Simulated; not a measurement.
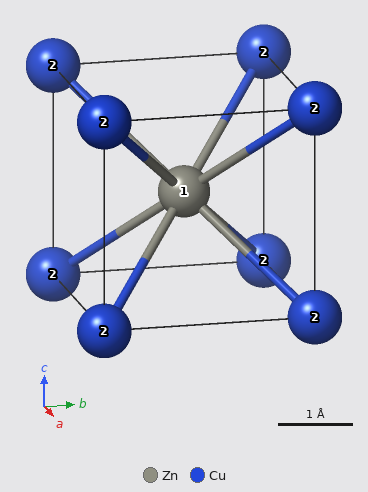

The input geometry (ball-and-stick view of the cell of the calculation, seen slightly off an axis; atoms are numbered from 1 in the order of the input). An atom can appear more than once, as a periodic image. Near neighbours in the periodic cell (some may lie outside the picture): Zn has 8 Cu at 2.55 Å; Cu has 8 Zn at 2.55 Å.

## ZnCu: band-structure calculation

- system: ZnCu (Pm-3m, 2 atoms in the cell)
- method: DFT, r2SCAN, PAW with the program's default frozen-core files, scalar-relativistic, no spin polarisation

The structure derives from an entry of the Crystallography Open Database. It belongs to a series of runs on one base structure; here: functional r2scan, PAW files. Figures and captions count atoms from 1; the log counts them from 0 in places.

Log
```
Engine: dft, x86_64-unknown-linux-gnu
Pseudopotentials: kind: paw
Pseudopotential: Zn, paw, valence charge 12, recommended cutoff 500 eV (meta_gga), Zn.paw
Pseudopotential: Cu, paw, valence charge 19, recommended cutoff 500 eV (meta_gga), Cu.paw
Functional definition: r2SCAN
  parameter k0 = 0.174
  parameter k1 = 0.065
  parameter a1 = 4.9479
  exchange = r2scan_x(k0 = k0, k1 = k1, a1 = a1)
  correlation = r2scan_c
Crystal: 2 atoms, lattice volume = 25.542 Å³
Basis set: ecut = 500 eV, 619 PW (Γ), exchange–correlation on 96×96×96 points (64 copies of the dense FFT grid, shifted against one another)
Bands: 20, of which v1, the nominal top of the filled ones, is band 16 counted from 1 (15 counted from 0)
Symmetry: 48 space group operations
Space group: Pm-3m (ITA 221), of the structure as read, at distance tolerance 2.9e-5 Å
k-points: 120 of 2744
Non-local potential: Zn, projectors of the file, l = 0: 2, l = 1: 2, l = 2: 3, l = 3: 1
Non-local potential: Cu, projectors of the file, l = 0: 3, l = 1: 2, l = 2: 3, l = 3: 1
PAW form: soft (Blöchl's): semilocal exchange-correlation on the pseudo side does not see the compensation charge
PAW frozen core: Zn, regenerated for the run's functional (the file was generated under x = pbe(κ = 0.804, μ = 0.2195149727645171), c = pbe(β = 0.06672455060314922))
PAW frozen core: Cu, regenerated for the run's functional (the file was generated under x = pbe(κ = 0.804, μ = 0.2195149727645171), c = pbe(β = 0.06672455060314922))
PAW one-centre angular grid: Zn, 590 points (default); XC on 261 of its mesh's 2673 points in the sphere
PAW one-centre angular grid: Cu, 590 points (default); XC on 160 Gauss nodes
Initial density: superposition of atomic densities (neutral atoms: chi_scale 0, normalization atom), corrected by the library's trained network
Initial wavefunctions: pseudopotential atomic-orbital guess
Functional: x = r2scan, c = r2scan; τ floored in thin density (d = 2e-4 eV/Å³)
SCF iter   1: F=—  HF=-9957.154102 eV  |F-HF|=—  |Δ(HF+E_count)|=         —  Δρ=3.32e-2  dr2=1.57e-1  dr2_τ=2.09e-3  ethr=1.77e-3  ⟨swp⟩=5.5  Hψ=10496  notcnv=0
preconditioner: auto → none  [metal: Δε(μ)=0.111 eV  Ē_g=13.548 eV  σ=0.050 eV  W_gap=0.43  n_scr=6 (ndim 8)  ℏωp=35.2 eV  f_vac=0.000  D(μ)=0.33/eV (n_scr^D=0)  sad-step TF]
SCF iter   2: F=—  HF=-9957.136561 eV  |F-HF|=—  |Δ(HF+E_count)|=   1.75e-2  Δρ=1.22e-2  dr2=1.74e-2  dr2_τ=1.26e-3  ethr=5.05e-4  ⟨swp⟩=3.3  Hψ=5633  notcnv=0  defer=37
SCF iter   3: F=—  HF=-9957.125801 eV  |F-HF|=—  |Δ(HF+E_count)|=   1.08e-2  Δρ=7.25e-3  dr2=9.68e-3  dr2_τ=5.72e-5  ethr=5.60e-5  ⟨swp⟩=2.4  Hψ=4797  notcnv=0  defer=37
SCF iter   4: F=—  HF=-9957.124544 eV  |F-HF|=—  |Δ(HF+E_count)|=   1.26e-3  Δρ=4.36e-3  dr2=3.00e-3  dr2_τ=1.37e-5  ethr=3.12e-5  ⟨swp⟩=2.0  Hψ=4909  notcnv=0  defer=37
SCF iter   5: F=—  HF=-9957.123705 eV  |F-HF|=—  |Δ(HF+E_count)|=   8.39e-4  Δρ=1.64e-3  dr2=4.25e-4  dr2_τ=1.22e-6  ethr=9.67e-6  ⟨swp⟩=2.0  Hψ=3949  notcnv=0  defer=37
SCF iter   6: F=—  HF=-9957.123680 eV  |F-HF|=—  |Δ(HF+E_count)|=   2.50e-5  Δρ=2.34e-4  dr2=6.50e-6  dr2_τ=2.23e-8  ethr=1.37e-6  ⟨swp⟩=2.0  Hψ=3593  notcnv=0  defer=37
SCF iter   7: F=—  HF=-9957.123675 eV  |F-HF|=—  |Δ(HF+E_count)|=   5.07e-6  Δρ=5.04e-5  dr2=2.54e-7  dr2_τ=1.24e-9  ethr=2.10e-8  ⟨swp⟩=2.0  Hψ=4065  notcnv=0  defer=37
SCF iter   8: F=-9957.123675 eV  HF=-9957.123675 eV  |F-HF|=3.53e-9  |Δ(HF+E_count)|=   8.10e-8  Δρ=6.52e-6  dr2=7.12e-9  dr2_τ=1.35e-10  ethr=3.23e-10  ⟨swp⟩=9.7  Hψ=16696  notcnv=0
SCF 1 converged in 8 iterations: F = -9957.123675 eV  dr2 = 7.12e-9
  greatest PAW one-centre occupation: 1.000 electrons in one spin orbital (limit 2), on the Cu atom at site 1 (counted from 0), in its partial waves of l = 0
```

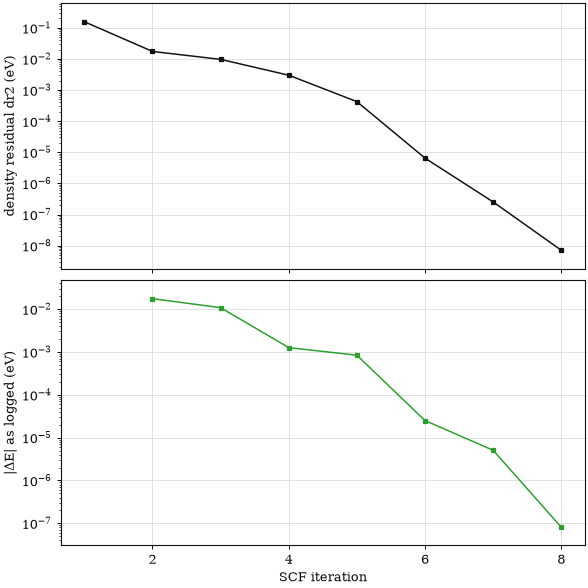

Convergence of the self-consistent field: density residual dr2 and size of the energy change against the SCF iteration. The residual falls at every step.

```
NSCF: frozen V_eff on 36 k-points
SCF converged after 8 iterations
Free energy (F): -9957.123675 eV
Harris-Foulkes:  -9957.123675 eV  (|F-HF|=3.53e-9)
Internal energy: -9957.120891 eV  (E = F + TS)
E sigma→0 (E₀):  -9957.122283 eV
Entropy (-TS):   -0.002784 eV (-1.392 meV/atom)
Fermi energy:    14.328425 eV
--- Per-component energies (eV) ---
  E_band       = -349.995759
  E_kinetic    = 430.491044
  E_local      = -5806.945205  (includes V_loc(G=0)·N_el)
  E_nonlocal   = 1010.365279
  E_hartree    = 2540.478444
  E_xc         = -208.499305
  E_vxc        = -179.671361  (∫ρ·V_xc dr)
  E_paw        = -3525.579826  (= ΣΔE_a)
  E_vpaw       = -897.382942  (= ΣTr[D̂ρ^β])
  E_aug_tail   = 0.000115  (compensation charges beyond the density's cutoff)
  E_vtau       = 12.198799  (kinetic-family band-sum trace: ∫τ·v_τ [+ j·A + Jᵃ·Aᵃ] dr)
  E_ewald      = -4396.947710
  E_core_change = -0.483727  (= ΣΔE_core)
  E_smearing   = -0.002784  (= −TS)
  E_closure    = 0.000000  (closes the sum)
  Σ components = -9957.123675   (vs F -9957.123675, Δ=0.00e0)
--- Forces (eV/Å), atoms counted from 1 ---
  atom   1  Zn     0.00000000    -0.00000000    -0.00000000
  atom   2  Cu    -0.00000000     0.00000000    -0.00000000
  max |Σ_I F_I| component: 4.95e-29 eV/Å
--- Stress (GPa, compression-positive) ---
       -3.416054       0.000000       0.000000
        0.000000      -3.416054      -0.000000
       -0.000000      -0.000000      -3.416054
  P = ⅓ Tr σ = -3.4161 GPa (-34.161 kbar)
--- PAW observables at the nuclei: V_zz in 10²¹ V/m², potentials from the cell's mean, atoms counted from 1 ---
  atom   1  Zn V_zz =    +0.000000   η = 0.0000   by run symmetry: forbidden
            electrostatic potential = -3949.498843 V   contact ρ = 166459.488086 e/Å³
  atom   2  Cu V_zz =    -0.000000   η = 0.0000   by run symmetry: forbidden
            electrostatic potential = -3761.410189 V   contact ρ = 147420.768657 e/Å³
--- Band table (eV; the first three rows and the last of 120) ---
  k-point 0: bands = ["-102.5394", "-58.3586", "-58.3586", "-58.3586", "3.5353", "6.1864", "6.1864", "6.9193", "6.9193", "6.9193", "10.6194", "10.6194", "11.5212", "11.5212", "11.5212", "20.8976", "20.8976", "20.8976", "25.8323", "25.8323"]
  k-point 1: bands = ["-102.5394", "-58.3592", "-58.3586", "-58.3586", "3.6319", "6.1976", "6.2067", "6.9108", "6.9108", "6.9234", "10.6140", "10.6280", "11.4891", "11.4891", "11.5176", "19.9545", "21.0439", "21.0439", "25.8835", "26.4206"]
  k-point 2: bands = ["-102.5393", "-58.3606", "-58.3585", "-58.3585", "3.9188", "6.2293", "6.2659", "6.8870", "6.8870", "6.9348", "10.5986", "10.6468", "11.4020", "11.4020", "11.5074", "18.1427", "21.4727", "21.4727", "26.0390", "26.8792"]
  k-point 119: bands = ["-102.5378", "-58.3673", "-58.3673", "-58.3673", "6.3146", "6.3146", "6.3146", "7.2154", "7.2154", "9.8869", "9.8869", "9.8869", "11.7684", "11.7684", "18.6932", "18.7801", "18.7801", "18.7801", "18.9981", "18.9981"]
```

File rho_z.tsv
```
# z_ang	rho[e/angstrom^3]
# format = dft-planar-average/11
# lattice	2.945000000	0.000000000	0.000000000
# lattice	0.000000000	2.945000000	0.000000000
# lattice	0.000000000	0.000000000	2.945000000
# sites	2
# site	30	1.472500000	1.472500000	1.472500000
# site	29	0.000000000	0.000000000	0.000000000
0.000000	3.133659e0
0.122708	2.778967e0
0.245417	1.983624e0
0.368125	1.222868e0
0.490833	7.292865e-1
0.613542	4.796615e-1
0.736250	3.839243e-1
0.858958	3.878295e-1
0.981667	4.903473e-1
1.104375	7.405682e-1
1.227083	1.177656e0
1.349792	1.672212e0
1.472500	1.900879e0
1.595208	1.672212e0
1.717917	1.177656e0
1.840625	7.405682e-1
1.963333	4.903473e-1
2.086042	3.878295e-1
2.208750	3.839243e-1
2.331458	4.796615e-1
2.454167	7.292865e-1
2.576875	1.222868e0
2.699583	1.983624e0
2.822292	2.778967e0
```

File v_z.tsv
```
# z_ang	v_es[eV]	v_tot[eV]
# format = dft-planar-average/11
# xc	r2scan
# density_cutoff_ev	2000
# datasets	Zn=:simpson_from_first_knot:soft:shift=0	Cu=:simpson_from_first_knot:soft:shift=0
# lattice	2.945000000	0.000000000	0.000000000
# lattice	0.000000000	2.945000000	0.000000000
# lattice	0.000000000	0.000000000	2.945000000
# sites	2
# site	30	1.472500000	1.472500000	1.472500000
# site	29	0.000000000	0.000000000	0.000000000
0.000000	3.552967e0	-9.896206e0
0.122708	3.790536e0	-9.529461e0
0.245417	4.496389e0	-8.432973e0
0.368125	5.688055e0	-6.797827e0
0.490833	7.175284e0	-4.935363e0
0.613542	8.372860e0	-3.397080e0
0.736250	8.860273e0	-2.761800e0
0.858958	8.600357e0	-3.165960e0
0.981667	7.758753e0	-4.437604e0
1.104375	6.689043e0	-6.045432e0
1.227083	5.739788e0	-7.466586e0
1.349792	5.100103e0	-8.497676e0
1.472500	4.877736e0	-8.892249e0
1.595208	5.100103e0	-8.497676e0
1.717917	5.739788e0	-7.466586e0
1.840625	6.689043e0	-6.045432e0
1.963333	7.758753e0	-4.437604e0
2.086042	8.600357e0	-3.165960e0
2.208750	8.860273e0	-2.761800e0
2.331458	8.372860e0	-3.397080e0
2.454167	7.175284e0	-4.935363e0
2.576875	5.688055e0	-6.797827e0
2.699583	4.496389e0	-8.432973e0
2.822292	3.790536e0	-9.529461e0
```

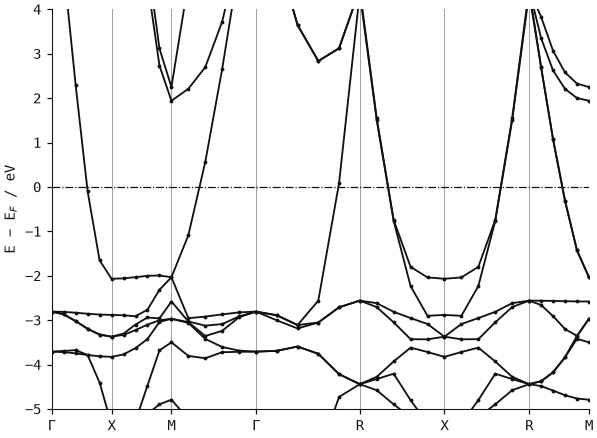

Band structure along Γ–X–M–Γ–R–X–R–M, with energies from the Fermi level. Bands cross the Fermi level: a metal at this level of theory.

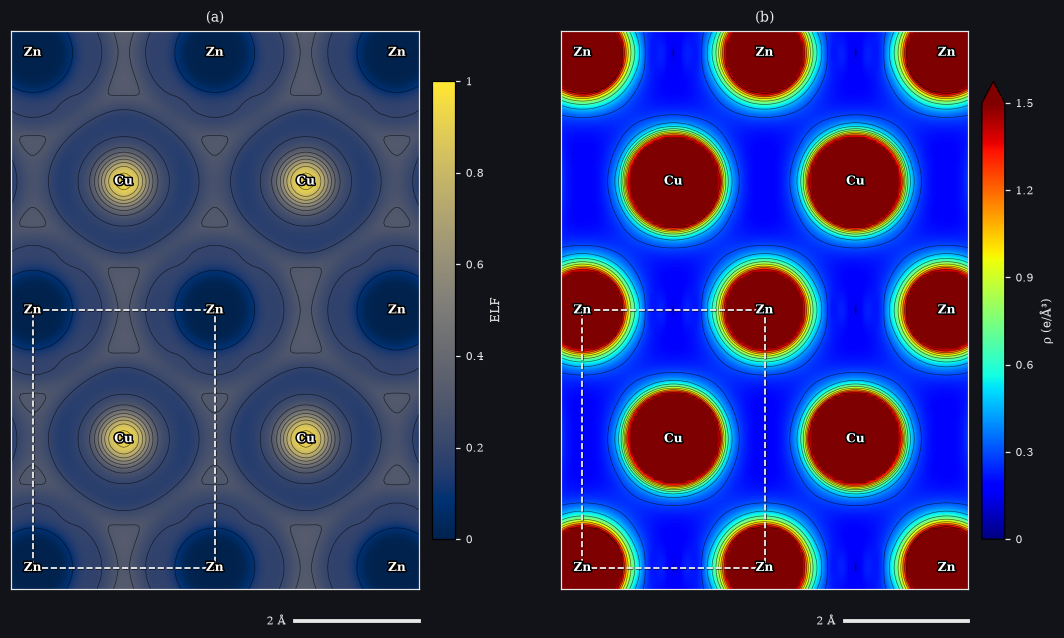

(a) ELF; (b) valence electron density on the (110) plane of the conventional cell. Zn–Cu (2.55 Å): the density is about 0.26 e/Å³ at the midpoint; the ELF is about 0.25 at the midpoint (no localised pair between them). Away from the nuclei the density in this plane falls to 0.15 e/Å³ at its lowest. The strong features right at Cu lie inside the PAW spheres (semicore, d or f shells) and say nothing about bonding. The fields are those of the smooth PAW valence density.

This output came from the following input.

The input
```yaml
crystal:
  lattice:
    - [2.945, 0.0, 0.0]
    - [0.0, 2.945, 0.0]
    - [0.0, 0.0, 2.945]
  atoms:
    - { symbol: Zn, position: [0.5, 0.5, 0.5] }
    - { symbol: Cu, position: [0.0, 0.0, 0.0] }
kpoints:
  mp_grid: { grid: [14, 14, 14] }
  band_path:
    path:
      - [0.0, 0.0, 0.0]
      - [0.0, 0.5, 0.0]
      - [0.5, 0.5, 0.0]
      - [0.0, 0.0, 0.0]
      - [0.5, 0.5, 0.5]
      - [0.0, 0.5, 0.0]
      - [0.5, 0.5, 0.5]
      - [0.5, 0.5, 0.0]
    npoints: 5
scf:
  occupations: { method: fermi_dirac, width: 0.05 }
hamiltonian:
  xc: r2scan
  pseudopotentials: { kind: paw }
output:
  forces: true
  stress: true
  eigenvalues: true
  efg: { contact_densities: true }
  write_density: true
  write_potential: true
  elf: true
  volumetric_format: npy
```

Launch command:
```bash
dft run input.yaml --threads 1 --pin off --max-ram 2048MiB --backend cpu --events-out ev --progress --plain --runs-dir out
```

Key numbers

| quantity | value |
| --- | --- |
| outcome | converged |
| space group (tolerance 0.01 Å) | Pm-3m (221) |
| electrons treated | 31 |
| free energy | −9957.1237 eV |
| Fermi energy | 14.328 eV |
| pressure | −3.42 GPa |
| field gradient V_zz (10²¹ V/m²) | zero at all sites |
| electronic character | metal |
| largest force (length of the vector) | under 0.001 eV/Å |
| hardware | 1 thread of AMD EPYC (Zen 5), 32 GiB of memory available, shared host |
| wall time | 4.6 s |
| peak memory | 0.52 GiB |
